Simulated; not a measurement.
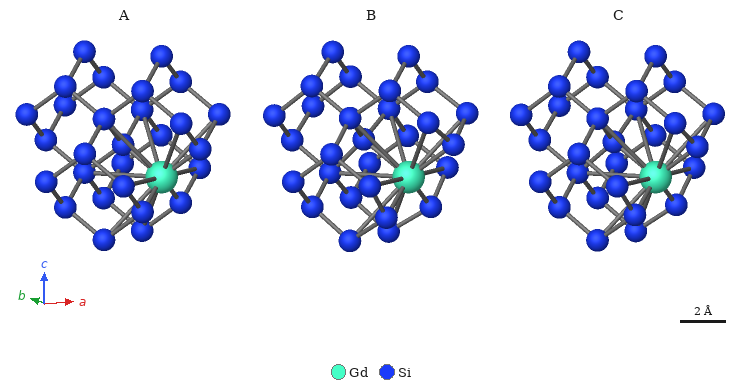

3 geometries from one relaxation of a defect cell of composition GdSi$_{31}$, in shuffled order. Style: ball-and-stick. Shown: the atoms within 5.0 Å of the atom that moves most (axes of the conventional cell (2 times the calculation's cell) (origin shifted)), slightly off an axis. Lengths and directions refer to the drawn axes.

Method: DFT PBE, scalar-relativistic, plane waves, PAW. (plane-wave cutoff 420 eV; k-point mesh 2 × 2 × 2; occupations gaussian; smearing width 0.02 eV; mesh shifted by (0.5, 0.5, 0.5); collinear spin; atoms relaxed in a fixed cell; force threshold 0.03 eV/Å; at most 40 steps)

> Order the frames from highest to lowest energy.

A, C, B. They are steps 0, 1, 4, at +3.343 eV per cell of the calculation, +0.693 eV per cell of the calculation relative to the last. Over 3 accepted moves (4 points after the start) the energy falls by 3.343 eV per cell of the calculation. Largest force component: 2.9 eV/Å at the start, 0.0066 eV/Å at the end. 1 step only repeated the SCF at the same geometry. The largest moves, 0.39 Å, are those of Si atoms. Gd stays in place. The cell stays as it was. Some distances before and after: Gd–Si 2.369 → 2.754 Å, Gd–Si 3.868 → 3.932 Å, Si–Si 2.369 → 2.323 Å, Si–Si 2.369 → 2.346 Å. Bond angles that change, for instance: Si–Si–Si 109.5° → 100.7°, Gd–Si–Si 109.5° → 101.2°, Si–Si–Si 109.5° → 116.3°.

Timing: the PBE relaxation behind this (32 atoms in its input) took 39 s on 8 threads of Arm Neoverse V2, with a peak memory of 1.7 GiB. Command: `dft run input.yaml --threads 8 --pin off --max-ram 16384MiB --backend cpu --events-out ev --progress --plain --runs-dir out`. The host was shared, and the program was a development build.
